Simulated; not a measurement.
Geometry relaxation, with input and output: TiAl (part 1 of 2)

System: TiAl (slab, 16 atoms in the cell).
Method: DFT r2SCAN, scalar-relativistic, plane waves, PAW, no spin polarisation.

The structure derives from an entry of the Crystallography Open Database. The input holds or restrains some coordinates. It belongs to a series of runs on one base structure; here: clean slab, lower half held. Figures and captions count atoms from 1; the log counts them from 0 in places.

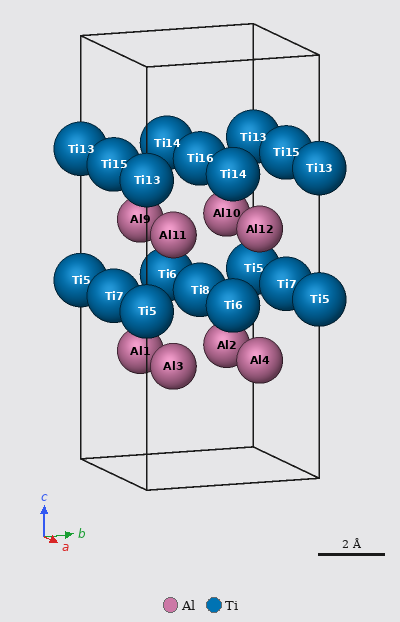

The starting structure (spheres-only view of the cell of the calculation, with the vacuum cut short, seen slightly off an axis; atoms are numbered from 1 in the order of the input). An atom can appear more than once, as a periodic image.

**Summary**

| quantity | value |
| --- | --- |
| outcome | converged under the restraints of the input |
| electrons treated | 120 |
| free energy | −24356.2636 eV |
| work function, top face | 4.54 eV |
| work function, bottom face | 4.36 eV |
| Fermi energy | 1.209 eV |
| gap on the k-point mesh | none (metallic) |
| final volume | 729.81 Å³ |
| work function (upper face) | 4.54 eV |
| largest force (length of the vector) at the end, held atoms and coordinates included | 0.479 eV/Å |
| hardware | 2 threads of Intel Xeon (Sapphire Rapids), 192 GiB of memory available, shared host |
| wall time | 2.6 min (CPU time 4.9 min) |
| peak memory | 2.3 GiB |

**The input**
```yaml
crystal:
  lattice:
    - [5.6211242025, 0.0, 0.0]
    - [0.0, 5.6211242025, 0.0]
    - [0.0, 0.0, 23.0975011291]
  atoms:
    - { symbol: Al, position: [0.25, 0.25, 0.3680051774] }
    - { symbol: Al, position: [0.25, 0.75, 0.3680051774] }
    - { symbol: Al, position: [0.75, 0.25, 0.3680051774] }
    - { symbol: Al, position: [0.75, 0.75, 0.3680051774] }
    - { symbol: Ti, position: [0.0, 0.0, 0.4560017258] }
    - { symbol: Ti, position: [0.0, 0.5, 0.4560017258] }
    - { symbol: Ti, position: [0.5, 0.0, 0.4560017258] }
    - { symbol: Ti, position: [0.5, 0.5, 0.4560017258] }
    - { symbol: Al, position: [0.25, 0.25, 0.5439982742] }
    - { symbol: Al, position: [0.25, 0.75, 0.5439982742] }
    - { symbol: Al, position: [0.75, 0.25, 0.5439982742] }
    - { symbol: Al, position: [0.75, 0.75, 0.5439982742] }
    - { symbol: Ti, position: [0.0, 0.0, 0.6319948226] }
    - { symbol: Ti, position: [0.0, 0.5, 0.6319948226] }
    - { symbol: Ti, position: [0.5, 0.0, 0.6319948226] }
    - { symbol: Ti, position: [0.5, 0.5, 0.6319948226] }
basis:
  ecutwfc: 500
kpoints:
  mp_grid: { grid: [5, 5, 1] }
hamiltonian:
  xc: r2scan
scf:
  occupations: { method: gaussian, width: 0.1 }
output:
  forces: true
  eigenvalues: true
relax:
  adjacent_minimum: "off"
  f_tol: 0.03
  max_steps: 70
  constraints: [{ sites: [0, 1, 2, 3, 4, 5, 6, 7] }]
efield:
  axis: 3
  dipole_correction: true
  ramp_width: 0.04
```

Launched with:
```bash
dft run input.yaml --threads 2 --pin off --max-ram 5120MiB --backend cpu --events-out ev --progress --plain --runs-dir out
```

**The program's output**
```
Engine: dft, x86_64-unknown-linux-gnu
Pseudopotentials: kind: paw
Pseudopotential: Al, paw, valence charge 3, recommended cutoff 500 eV (meta_gga), Al.paw
Pseudopotential: Ti, paw, valence charge 12, recommended cutoff 500 eV (meta_gga), Ti.paw
Functional definition: r2SCAN
  parameter k0 = 0.174
  parameter k1 = 0.065
  parameter a1 = 4.9479
  exchange = r2scan_x(k0 = k0, k1 = k1, a1 = a1)
  correlation = r2scan_c
Crystal: 16 atoms, lattice volume = 729.813 Å³
Basis set: ecut = 500 eV, 18529 PW (Γ), exchange–correlation on 180×180×720 points (64 copies of the dense FFT grid, shifted against one another)
Bands: 76, of which v1, the nominal top of the filled ones, is band 60 counted from 1 (59 counted from 0)
Symmetry: 32 space group operations
Space group: P4mm (ITA 99), of the structure as read, at distance tolerance 9.0e-5 Å
k-points: 6 of 25
Non-local potential: Al, projectors of the file, l = 0: 2, l = 1: 2, l = 2: 1
Non-local potential: Ti, projectors of the file, l = 0: 3, l = 1: 2, l = 2: 3, l = 3: 1
PAW form: soft (Blöchl's): semilocal exchange-correlation on the pseudo side does not see the compensation charge
PAW frozen core: Al, regenerated for the run's functional (the file was generated under x = pbe(κ = 0.804, μ = 0.2195149727645171), c = pbe(β = 0.06672455060314922))
PAW frozen core: Ti, regenerated for the run's functional (the file was generated under x = pbe(κ = 0.804, μ = 0.2195149727645171), c = pbe(β = 0.06672455060314922))
PAW one-centre angular grid: Al, 302 points (default); XC on 160 Gauss nodes
PAW one-centre angular grid: Ti, 590 points (default); XC on 160 Gauss nodes
Initial density: superposition of atomic densities (neutral atoms: chi_scale 0, normalization atom), corrected by the library's trained network
Initial wavefunctions: pseudopotential atomic-orbital guess
Functional: x = r2scan, c = r2scan; τ floored in thin density (d = 2e-4 eV/Å³)
SCF iter   1: F=—  HF=-24356.149457 eV  |F-HF|=—  |Δ(HF+E_count)|=         —  Δρ=1.19e-2  dr2=6.64e0  dr2_τ=1.67e-1  ethr=1.77e-3  p=0.009 e·Å  D=2.21e-3 V/Å  ΔV_dip=-0.05 eV  dr2_dipole=1.54e0  V_vac-E_F(+/−)=4.12/4.17 eV  ⟨swp⟩=8.0  Hψ=2194  notcnv=0
efield: sawtooth ramp at fractional position 0.9800 (placed from the atoms, in the widest stretch of the axis that holds none; the zero of the levels goes with the place), width 0.0400; the density the first Hamiltonian is built on has a dipole p = 0.009 e·Å; the dipole correction subtracts the counter field D = 2.21e-3 V/Å, which shifts the + side's vacuum level by -0.05 eV against the − side's; the planar-averaged density in the ramp window peaks in size at 2.3e-5 e/Å³
preconditioner: auto → LDOS  [metal: Δε(μ)=0.045 eV  Ē_g=3.892 eV  σ=0.100 eV  W_gap=0.24  n_scr=102 (ndim 8)  ℏωp=10.3 eV  f_vac=0.543  D(μ)=18.44/eV (n_scr^D=110)  β→1.0]
SCF iter   2: F=—  HF=-24356.334490 eV  |F-HF|=—  |Δ(HF+E_count)|=   1.85e-1  Δρ=1.10e-2  dr2=2.87e0  dr2_τ=9.85e-2  ethr=1.77e-3  p=-0.030 e·Å  D=-7.34e-3 V/Å  ΔV_dip=0.17 eV  dr2_dipole=3.38e-1  V_vac-E_F(+/−)=4.44/4.27 eV  ⟨swp⟩=4.0  Hψ=1086  notcnv=0  defer=29
SCF iter   3: F=—  HF=-24356.189647 eV  |F-HF|=—  |Δ(HF+E_count)|=   1.45e-1  Δρ=2.79e-3  dr2=3.26e-1  dr2_τ=3.42e-3  ethr=1.77e-3  p=-0.010 e·Å  D=-2.46e-3 V/Å  ΔV_dip=0.06 eV  dr2_dipole=6.70e-2  V_vac-E_F(+/−)=4.33/4.27 eV  ⟨swp⟩=2.7  Hψ=675  notcnv=0  defer=31
SCF iter   4: F=—  HF=-24356.182529 eV  |F-HF|=—  |Δ(HF+E_count)|=   7.12e-3  Δρ=6.62e-4  dr2=1.76e-2  dr2_τ=1.34e-4  ethr=2.72e-4  p=-0.015 e·Å  D=-3.81e-3 V/Å  ΔV_dip=0.09 eV  dr2_dipole=3.36e-3  V_vac-E_F(+/−)=4.40/4.31 eV  ⟨swp⟩=2.2  Hψ=522  notcnv=0  defer=30
SCF iter   5: F=—  HF=-24356.180954 eV  |F-HF|=—  |Δ(HF+E_count)|=   1.57e-3  Δρ=1.34e-4  dr2=8.44e-4  dr2_τ=7.77e-6  ethr=1.47e-5  p=-0.020 e·Å  D=-4.95e-3 V/Å  ΔV_dip=0.11 eV  dr2_dipole=5.04e-4  V_vac-E_F(+/−)=4.43/4.32 eV  ⟨swp⟩=2.0  Hψ=602  notcnv=0  defer=32
SCF iter   6: F=—  HF=-24356.181289 eV  |F-HF|=—  |Δ(HF+E_count)|=   3.35e-4  Δρ=9.09e-5  dr2=2.82e-4  dr2_τ=3.02e-6  ethr=7.03e-7  p=-0.025 e·Å  D=-6.16e-3 V/Å  ΔV_dip=0.14 eV  dr2_dipole=3.57e-5  V_vac-E_F(+/−)=4.46/4.32 eV  ⟨swp⟩=2.7  Hψ=563  notcnv=0  defer=32
SCF iter   7: F=—  HF=-24356.181388 eV  |F-HF|=—  |Δ(HF+E_count)|=   9.88e-5  Δρ=3.42e-5  dr2=6.69e-5  dr2_τ=4.08e-7  ethr=2.35e-7  p=-0.028 e·Å  D=-7.01e-3 V/Å  ΔV_dip=0.16 eV  dr2_dipole=4.40e-6  V_vac-E_F(+/−)=4.48/4.32 eV  ⟨swp⟩=2.8  Hψ=591  notcnv=0  defer=32
SCF iter   8: F=-24356.181395 eV  HF=-24356.181405 eV  |F-HF|=9.45e-6  |Δ(HF+E_count)|=   1.66e-5  Δρ=1.83e-5  dr2=1.14e-5  dr2_τ=1.16e-7  ethr=1.87e-8  p=-0.030 e·Å  D=-7.49e-3 V/Å  ΔV_dip=0.17 eV  dr2_dipole=7.12e-7  V_vac-E_F(+/−)=4.49/4.32 eV  ⟨swp⟩=16.7  Hψ=2277  notcnv=0
SCF 1 converged in 8 iterations: F = -24356.181395 eV  dr2 = 1.14e-5
  greatest PAW one-centre occupation: 1.001 electrons in one spin orbital (limit 2), on the Ti atom at site 15 (counted from 0), in its partial waves of l = 1
relax step   1: F+E_penalty+E_count = -24356.18139507 eV  Δ(F+E_penalty+E_count) = +0.000e0 eV  max|allowed force component| = 4.838e-1 eV/Å  Δτ_max = 0.0000 Å  (8 SCF iters, dr2 threshold 2.25e-5 eV, accepted)
Initial density: handed on by an earlier stage of this run
Initial wavefunctions: those handed on with the density
iter 1 solved again at ethr=1.38e-3 eV; its pass at ethr=3.10e-3 eV (dr2=1.65e0 eV) is discarded
SCF iter   1: F=—  HF=-24355.153848 eV  |F-HF|=—  |Δ(HF+E_count)|=         —  Δρ=7.45e-3  dr2=1.64e0  dr2_τ=4.10e0  ethr=1.38e-3  p=-0.030 e·Å  D=-7.49e-3 V/Å  ΔV_dip=0.17 eV  dr2_dipole=1.09e-1  V_vac-E_F(+/−)=4.50/4.33 eV  ⟨swp⟩=1.3  Hψ=1777  notcnv=0  defer=29
efield: sawtooth ramp at fractional position 0.9800 (handed on by an earlier solve), width 0.0400; the density the first Hamiltonian is built on has a dipole p = -0.030 e·Å; the dipole correction subtracts the counter field D = -7.49e-3 V/Å, which shifts the + side's vacuum level by +0.17 eV against the − side's; the planar-averaged density in the ramp window peaks in size at 1.1e-6 e/Å³
preconditioner: auto → LDOS  [metal: Δε(μ)=0.058 eV  Ē_g=3.869 eV  σ=0.100 eV  W_gap=0.30  n_scr=102 (ndim 8)  ℏωp=10.3 eV  f_vac=0.547  D(μ)=25.57/eV (n_scr^D=206)  β→1.0]
SCF iter   2: F=—  HF=-24356.415515 eV  |F-HF|=—  |Δ(HF+E_count)|=    1.26e0  Δρ=8.45e-3  dr2=1.51e0  dr2_τ=2.48e-2  ethr=1.37e-3  p=0.022 e·Å  D=5.45e-3 V/Å  ΔV_dip=-0.13 eV  dr2_dipole=2.41e-1  V_vac-E_F(+/−)=4.26/4.39 eV  ⟨swp⟩=3.2  Hψ=820  notcnv=0  defer=29
SCF iter   3: F=—  HF=-24356.202261 eV  |F-HF|=—  |Δ(HF+E_count)|=   2.13e-1  Δρ=1.80e-3  dr2=2.84e-1  dr2_τ=1.43e-3  ethr=1.26e-3  p=-0.009 e·Å  D=-2.31e-3 V/Å  ΔV_dip=0.05 eV  dr2_dipole=1.17e-1  V_vac-E_F(+/−)=4.45/4.39 eV  ⟨swp⟩=2.2  Hψ=675  notcnv=0  defer=46
SCF iter   4: F=—  HF=-24356.201556 eV  |F-HF|=—  |Δ(HF+E_count)|=   7.05e-4  Δρ=1.08e-3  dr2=1.32e-1  dr2_τ=9.09e-5  ethr=2.37e-4  p=-0.013 e·Å  D=-3.22e-3 V/Å  ΔV_dip=0.07 eV  dr2_dipole=5.78e-2  V_vac-E_F(+/−)=4.46/4.39 eV  ⟨swp⟩=2.0  Hψ=530  notcnv=0  defer=46
SCF iter   5: F=—  HF=-24356.200976 eV  |F-HF|=—  |Δ(HF+E_count)|=   5.80e-4  Δρ=5.64e-4  dr2=6.19e-3  dr2_τ=1.19e-4  ethr=1.10e-4  p=-0.027 e·Å  D=-6.79e-3 V/Å  ΔV_dip=0.16 eV  dr2_dipole=1.44e-3  V_vac-E_F(+/−)=4.54/4.39 eV  ⟨swp⟩=2.0  Hψ=496  notcnv=0  defer=46
SCF iter   6: F=—  HF=-24356.200211 eV  |F-HF|=—  |Δ(HF+E_count)|=   7.65e-4  Δρ=7.77e-5  dr2=1.61e-4  dr2_τ=1.74e-6  ethr=5.16e-6  p=-0.027 e·Å  D=-6.60e-3 V/Å  ΔV_dip=0.15 eV  dr2_dipole=3.16e-5  V_vac-E_F(+/−)=4.54/4.39 eV  ⟨swp⟩=2.8  Hψ=609  notcnv=0  defer=46
SCF iter   7: F=—  HF=-24356.200243 eV  |F-HF|=—  |Δ(HF+E_count)|=   3.24e-5  Δρ=4.81e-5  dr2=4.10e-5  dr2_τ=9.36e-7  ethr=1.34e-7  p=-0.029 e·Å  D=-7.16e-3 V/Å  ΔV_dip=0.17 eV  dr2_dipole=7.84e-8  V_vac-E_F(+/−)=4.55/4.39 eV  ⟨swp⟩=2.8  Hψ=750  notcnv=0  defer=46
SCF iter   8: F=—  HF=-24356.200259 eV  |F-HF|=—  |Δ(HF+E_count)|=   1.63e-5  Δρ=2.34e-5  dr2=2.82e-5  dr2_τ=1.50e-7  ethr=1.22e-8  p=-0.031 e·Å  D=-7.59e-3 V/Å  ΔV_dip=0.18 eV  dr2_dipole=2.11e-6  V_vac-E_F(+/−)=4.57/4.39 eV  ⟨swp⟩=16.3  Hψ=2368  notcnv=0
SCF iter   9: F=-24356.200260 eV  HF=-24356.200263 eV  |F-HF|=2.50e-6  |Δ(HF+E_count)|=   3.56e-6  Δρ=1.19e-5  dr2=3.64e-6  dr2_τ=3.16e-8  ethr=1.22e-8  p=-0.031 e·Å  D=-7.80e-3 V/Å  ΔV_dip=0.18 eV  dr2_dipole=3.36e-8  V_vac-E_F(+/−)=4.57/4.39 eV  ⟨swp⟩=4.2  Hψ=1587  notcnv=0
SCF 2 converged in 9 iterations: F = -24356.200260 eV  dr2 = 3.64e-6
relax step   2: F+E_penalty+E_count = -24356.20026037 eV  Δ(F+E_penalty+E_count) = -1.887e-2 eV  max|allowed force component| = 4.681e-1 eV/Å  Δτ_max = 0.1306 Å  (9 SCF iters, dr2 threshold 1.46e-5 eV, accepted)
SCF iter   1: F=—  HF=-24355.963225 eV  |F-HF|=—  |Δ(HF+E_count)|=         —  Δρ=3.11e-3  dr2=3.51e-1  dr2_τ=5.48e-1  ethr=1.92e-3  p=-0.031 e·Å  D=-7.80e-3 V/Å  ΔV_dip=0.18 eV  dr2_dipole=2.07e-2  V_vac-E_F(+/−)=4.55/4.37 eV  ⟨swp⟩=3.0  Hψ=836  notcnv=0  defer=39
efield: sawtooth ramp at fractional position 0.9800 (handed on by an earlier solve), width 0.0400; the density the first Hamiltonian is built on has a dipole p = -0.031 e·Å; the dipole correction subtracts the counter field D = -7.80e-3 V/Å, which shifts the + side's vacuum level by +0.18 eV against the − side's; the planar-averaged density in the ramp window peaks in size at 5.5e-7 e/Å³
preconditioner: auto → LDOS  [metal: Δε(μ)=0.071 eV  Ē_g=3.809 eV  σ=0.100 eV  W_gap=0.37  n_scr=102 (ndim 8)  ℏωp=10.3 eV  f_vac=0.541  D(μ)=20.07/eV (n_scr^D=120)  β→1.0]
SCF iter   2: F=—  HF=-24356.285943 eV  |F-HF|=—  |Δ(HF+E_count)|=   3.23e-1  Δρ=3.28e-3  dr2=2.47e-1  dr2_τ=6.13e-3  ethr=2.92e-4  p=-0.043 e·Å  D=-1.07e-2 V/Å  ΔV_dip=0.25 eV  dr2_dipole=1.16e-3  V_vac-E_F(+/−)=4.63/4.38 eV  ⟨swp⟩=2.8  Hψ=916  notcnv=0  defer=38
SCF iter   3: F=—  HF=-24356.262851 eV  |F-HF|=—  |Δ(HF+E_count)|=   2.31e-2  Δρ=5.84e-4  dr2=3.51e-3  dr2_τ=2.68e-4  ethr=2.06e-4  p=-0.035 e·Å  D=-8.59e-3 V/Å  ΔV_dip=0.20 eV  dr2_dipole=7.77e-5  V_vac-E_F(+/−)=4.57/4.37 eV  ⟨swp⟩=2.0  Hψ=579  notcnv=0  defer=38
SCF iter   4: F=—  HF=-24356.262634 eV  |F-HF|=—  |Δ(HF+E_count)|=   2.17e-4  Δρ=2.43e-4  dr2=8.32e-4  dr2_τ=1.42e-5  ethr=2.92e-6  p=-0.036 e·Å  D=-8.81e-3 V/Å  ΔV_dip=0.20 eV  dr2_dipole=2.19e-6  V_vac-E_F(+/−)=4.57/4.37 eV  ⟨swp⟩=3.0  Hψ=742  notcnv=0  defer=38
SCF iter   5: F=—  HF=-24356.262613 eV  |F-HF|=—  |Δ(HF+E_count)|=   2.11e-5  Δρ=6.34e-5  dr2=1.09e-4  dr2_τ=8.30e-7  ethr=6.93e-7  p=-0.034 e·Å  D=-8.55e-3 V/Å  ΔV_dip=0.20 eV  dr2_dipole=3.84e-5  V_vac-E_F(+/−)=4.56/4.37 eV  ⟨swp⟩=2.2  Hψ=538  notcnv=0  defer=38
SCF iter   6: F=—  HF=-24356.262612 eV  |F-HF|=—  |Δ(HF+E_count)|=   6.74e-7  Δρ=2.46e-5  dr2=3.01e-5  dr2_τ=2.08e-7  ethr=9.09e-8  p=-0.034 e·Å  D=-8.34e-3 V/Å  ΔV_dip=0.19 eV  dr2_dipole=1.34e-5  V_vac-E_F(+/−)=4.56/4.37 eV  ⟨swp⟩=2.2  Hψ=581  notcnv=0  defer=38
SCF iter   7: F=-24356.262608 eV  HF=-24356.262615 eV  |F-HF|=7.18e-6  |Δ(HF+E_count)|=   2.97e-6  Δρ=1.78e-5  dr2=9.00e-6  dr2_τ=1.58e-7  ethr=1.14e-8  p=-0.032 e·Å  D=-8.05e-3 V/Å  ΔV_dip=0.19 eV  dr2_dipole=2.97e-6  V_vac-E_F(+/−)=4.55/4.37 eV  ⟨swp⟩=14.0  Hψ=2201  notcnv=0
SCF 3 converged in 7 iterations: F = -24356.262608 eV  dr2 = 9.00e-6
relax step   3: F+E_penalty+E_count = -24356.26260764 eV  Δ(F+E_penalty+E_count) = -6.235e-2 eV  max|allowed force component| = 5.056e-2 eV/Å  Δτ_max = 0.0471 Å  (7 SCF iters, dr2 threshold 1.37e-5 eV, accepted)
SCF iter   1: F=—  HF=-24356.231063 eV  |F-HF|=—  |Δ(HF+E_count)|=         —  Δρ=7.48e-4  dr2=4.63e-2  dr2_τ=5.75e-2  ethr=2.78e-4  p=-0.032 e·Å  D=-8.05e-3 V/Å  ΔV_dip=0.19 eV  dr2_dipole=1.40e-2  V_vac-E_F(+/−)=4.55/4.37 eV  ⟨swp⟩=2.0  Hψ=661  notcnv=0  defer=33
efield: sawtooth ramp at fractional position 0.9800 (handed on by an earlier solve), width 0.0400; the density the first Hamiltonian is built on has a dipole p = -0.032 e·Å; the dipole correction subtracts the counter field D = -8.05e-3 V/Å, which shifts the + side's vacuum level by +0.19 eV against the − side's; the planar-averaged density in the ramp window peaks in size at 7.8e-7 e/Å³
preconditioner: auto → LDOS  [metal: Δε(μ)=0.060 eV  Ē_g=3.804 eV  σ=0.100 eV  W_gap=0.32  n_scr=102 (ndim 8)  ℏωp=10.3 eV  f_vac=0.541  D(μ)=22.43/eV (n_scr^D=148)  β→1.0]
SCF iter   2: F=—  HF=-24356.265143 eV  |F-HF|=—  |Δ(HF+E_count)|=   3.41e-2  Δρ=8.56e-4  dr2=1.45e-2  dr2_τ=1.16e-4  ethr=3.86e-5  p=-0.036 e·Å  D=-8.87e-3 V/Å  ΔV_dip=0.20 eV  dr2_dipole=5.44e-8  V_vac-E_F(+/−)=4.57/4.36 eV  ⟨swp⟩=2.2  Hψ=843  notcnv=0  defer=33
SCF iter   3: F=—  HF=-24356.263649 eV  |F-HF|=—  |Δ(HF+E_count)|=   1.49e-3  Δρ=1.67e-4  dr2=5.30e-4  dr2_τ=8.05e-5  ethr=1.21e-5  p=-0.033 e·Å  D=-8.25e-3 V/Å  ΔV_dip=0.19 eV  dr2_dipole=1.25e-4  V_vac-E_F(+/−)=4.55/4.36 eV  ⟨swp⟩=2.0  Hψ=506  notcnv=0  defer=33
SCF iter   4: F=—  HF=-24356.263701 eV  |F-HF|=—  |Δ(HF+E_count)|=   5.15e-5  Δρ=6.43e-5  dr2=1.52e-4  dr2_τ=1.72e-6  ethr=4.41e-7  p=-0.033 e·Å  D=-8.24e-3 V/Å  ΔV_dip=0.19 eV  dr2_dipole=2.05e-5  V_vac-E_F(+/−)=4.55/4.36 eV  ⟨swp⟩=3.0  Hψ=617  notcnv=0  defer=33
SCF iter   5: F=—  HF=-24356.263702 eV  |F-HF|=—  |Δ(HF+E_count)|=   1.84e-6  Δρ=1.52e-5  dr2=3.54e-6  dr2_τ=9.96e-8  ethr=1.27e-7  p=-0.033 e·Å  D=-8.12e-3 V/Å  ΔV_dip=0.19 eV  dr2_dipole=1.22e-7  V_vac-E_F(+/−)=4.55/4.36 eV  ⟨swp⟩=2.0  Hψ=508  notcnv=0  defer=33
SCF iter   6: F=—  HF=-24356.263636 eV  |F-HF|=—  |Δ(HF+E_count)|=   6.60e-5  Δρ=9.92e-6  dr2=3.04e-6  dr2_τ=3.20e-8  ethr=2.95e-9  p=-0.032 e·Å  D=-8.02e-3 V/Å  ΔV_dip=0.19 eV  dr2_dipole=2.08e-8  V_vac-E_F(+/−)=4.54/4.36 eV  ⟨swp⟩=3.2  Hψ=782  notcnv=0  defer=33
SCF iter   7: F=—  HF=-24356.263637 eV  |F-HF|=—  |Δ(HF+E_count)|=   6.23e-7  Δρ=4.26e-6  dr2=7.97e-7  dr2_τ=6.04e-9  ethr=2.53e-9  p=-0.032 e·Å  D=-7.90e-3 V/Å  ΔV_dip=0.18 eV  dr2_dipole=8.53e-8  V_vac-E_F(+/−)=4.54/4.36 eV  ⟨swp⟩=2.3  Hψ=539  notcnv=0  defer=33
SCF iter   8: F=-24356.263637 eV  HF=-24356.263637 eV  |F-HF|=1.84e-8  |Δ(HF+E_count)|=   1.27e-7  Δρ=1.74e-6  dr2=4.96e-8  dr2_τ=1.23e-9  ethr=8.33e-11  p=-0.032 e·Å  D=-7.84e-3 V/Å  ΔV_dip=0.18 eV  dr2_dipole=5.28e-11  V_vac-E_F(+/−)=4.54/4.36 eV  ⟨swp⟩=11.2  Hψ=2204  notcnv=0
SCF 4 converged in 8 iterations: F = -24356.263637 eV  dr2 = 4.96e-8
relax step   4: F+E_penalty+E_count = -24356.26363708 eV  Δ(F+E_penalty+E_count) = -1.029e-3 eV  max|allowed force component| = 5.994e-3 eV/Å  Δτ_max = 0.0154 Å  (8 SCF iters, accepted)
iter 1 solved again at ethr=4.04e-11 eV; its pass at ethr=3.10e-3 eV (dr2=4.85e-8 eV) is discarded
SCF iter   1: F=—  HF=-24356.263637 eV  |F-HF|=—  |Δ(HF+E_count)|=         —  Δρ=1.74e-6  dr2=4.95e-8  dr2_τ=1.23e-9  ethr=4.04e-11  p=-0.032 e·Å  D=-7.84e-3 V/Å  ΔV_dip=0.18 eV  dr2_dipole=5.29e-11  V_vac-E_F(+/−)=4.54/4.36 eV  ⟨swp⟩=1.0  Hψ=1282  notcnv=0
efield: sawtooth ramp at fractional position 0.9800 (kept from the solve that this one continues, or follows in the run), width 0.0400; the density the first Hamiltonian is built on has a dipole p = -0.032 e·Å; the dipole correction subtracts the counter field D = -7.84e-3 V/Å, which shifts the + side's vacuum level by +0.18 eV against the − side's; the planar-averaged density in the ramp window peaks in size at 6.7e-7 e/Å³
preconditioner: auto → LDOS  [metal: Δε(μ)=0.030 eV  Ē_g=3.809 eV  σ=0.100 eV  W_gap=0.17  n_scr=102 (ndim 8)  ℏωp=10.3 eV  f_vac=0.542  D(μ)=22.20/eV (n_scr^D=148)  β→1.0]
SCF iter   2: F=-24356.263637 eV  HF=-24356.263637 eV  |F-HF|=2.92e-8  |Δ(HF+E_count)|=   1.78e-8  Δρ=1.48e-6  dr2=4.01e-8  dr2_τ=1.21e-9  ethr=4.04e-11  p=-0.032 e·Å  D=-7.83e-3 V/Å  ΔV_dip=0.18 eV  dr2_dipole=2.88e-9  V_vac-E_F(+/−)=4.54/4.36 eV  ⟨swp⟩=5.3  Hψ=1518  notcnv=0
SCF 5 converged in 2 iterations: F = -24356.263637 eV  dr2 = 4.01e-8
```
